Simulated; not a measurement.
System: cubic perovskite-type CsPbBr3, space group Pm-3m, 5 atoms in the cell.

```xyz
5
Lattice="5.8700 0.0000 0.0000 0.0000 5.8700 0.0000 0.0000 0.0000 5.8700" Properties=species:S:1:pos:R:3 pbc="T T T"
Pb    2.9350    2.9350    2.9350
Cs    0.0000    0.0000    0.0000
Br    2.9350    2.9350    0.0000
Br    2.9350    0.0000    2.9350
Br    0.0000    2.9350    2.9350
```

Level of theory: LDA, built-in PAW, no spin polarisation, no spin-orbit coupling, 5×5×5 k mesh, 420 eV cutoff, Fermi-Dirac smearing of 0.05 eV.

Predict the main features of the band structure. The path is Γ–X–M–Γ–R–X|M–R.

The material is gapped. The gap along this path is 1.39 eV and direct: both edges lie at R. The top valence level at R is a single band, not degenerate (spin aside). The top valence band spans 2.0 eV and the lowest conduction band 2.2 eV. The direct gaps are 1.39 eV at R, 3.89 eV at X and 4.69 eV at Γ.

Spin-orbit coupling is left out, which matters for Pb and Br. The PAW data sets were made with another functional. CsPbBr3 is cubic only at high temperature; at room temperature it is distorted.

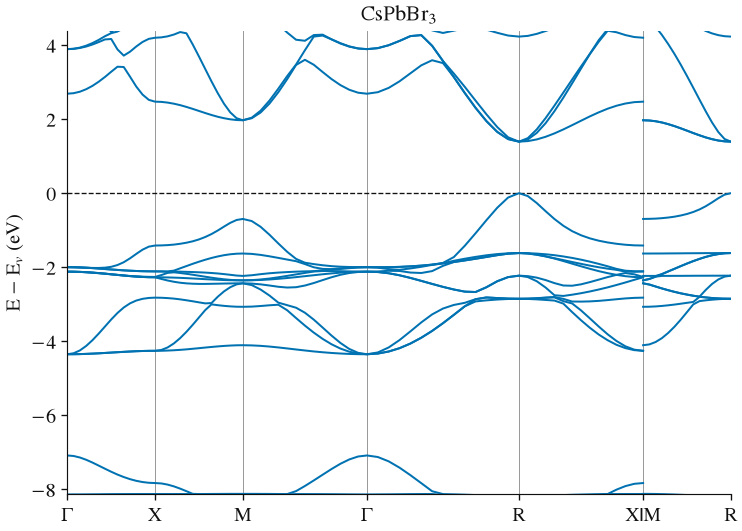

Band structure. Energies are counted from the top of the valence band.

A run of the LDA band structure behind this (5 atoms in its input) needed 29 s of wall time on one thread of Intel Xeon at 2.3 GHz, with a peak memory of 0.6 GiB. The command was `dft run input.yaml --threads 1 --pin off --max-ram 3584MiB --backend cpu --events-out ev --progress --plain --runs-dir out`. The host was shared, so the time is rough. The program was a development build.
